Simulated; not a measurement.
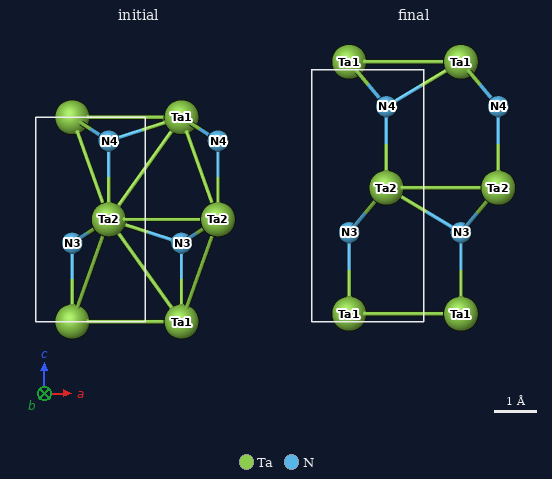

The structure of solid TaN (set up in P6_3mc) (coarse preliminary run) before (left) and after (right) a relaxation, at one scale.

Style: ball-and-stick. Shown: the cell of the calculation, repeated 2 × 1 × 1 with one cell outlined, along the b axis.

These are results of DFT PBE+D3(BJ), scalar-relativistic, plane waves, PAW, not measurements.

The input:
```yaml
crystal:
  lattice:
    - [3.0500010905, 0.0, 0.0]
    - [-1.5250005453, 2.641378426, 0.0]
    - [0.0, 0.0, 4.94]
  atoms:
    - { symbol: Ta, position: [0.3333333333, 0.6666666667, 0.0] }
    - { symbol: Ta, position: [0.6666666667, 0.3333333333, 0.5] }
    - { symbol: "N", position: [0.3333333333, 0.6666666667, 0.385] }
    - { symbol: "N", position: [0.6666666667, 0.3333333333, 0.885] }
basis:
  ecutwfc: 420
kpoints:
  mp_grid: { grid: [6, 6, 4] }
hamiltonian:
  xc: pbe
  dispersion: d3bj
scf:
  occupations: { method: gaussian, width: 0.1 }
output:
  forces: true
  stress: true
  eigenvalues: true
relax:
  adjacent_minimum: "off"
  f_tol: 0.05
  max_steps: 80
  cell: { stress_tol: 0.5 }
```

Launched with:
```bash
dft run input.yaml --threads 4 --pin off --max-ram 10240MiB --backend cpu --events-out ev --progress --plain --runs-dir out
```

Q: What changed between the two?

A: The largest moves relative to the cell, 0.19 Å, are those of Ta1, Ta2, N3 and N4. Ta1 goes along +c. By element the largest moves are Ta 0.19 Å, N 0.19 Å. The volume changes by +29.2 %, with a = b 3.050 → 3.122 Å (+2.4 %), c 4.940 → 6.092 Å (+23.3 %). Among the contacts that change: Ta1–Ta2 3.033 → 3.539 Å, Ta1–N4 1.850 → 2.101 Å, Ta1–Ta1 3.050 → 3.122 Å, Ta1–N3 1.902 → 1.967 Å. Among the angles between lasting bonds that change: Ta2–N3–Ta2 111.0° → 96.0°, Ta1–N3–Ta2 107.9° → 120.9°. The space group stays P6_3mc (No. 186). After 10 accepted moves (12 points after the start) the energy has fallen by 1281 meV per atom. Largest force component: 2.2 eV/Å at the start, 0.00029 eV/Å at the end. The pressure goes from 129.26 to 0.10 GPa. The SCF was repeated twice at an unchanged geometry on a basis and grid sized afresh for the cell, which shifted the energy by 45.5 meV per atom at most.

A run of the PBE+D3(BJ) cell relaxation behind this (4 atoms in its input) took 14 s of wall time on 4 threads of Intel Xeon at 2.7 GHz, with a peak memory of 0.41 GiB. The host was shared with other jobs. The program was a development build.
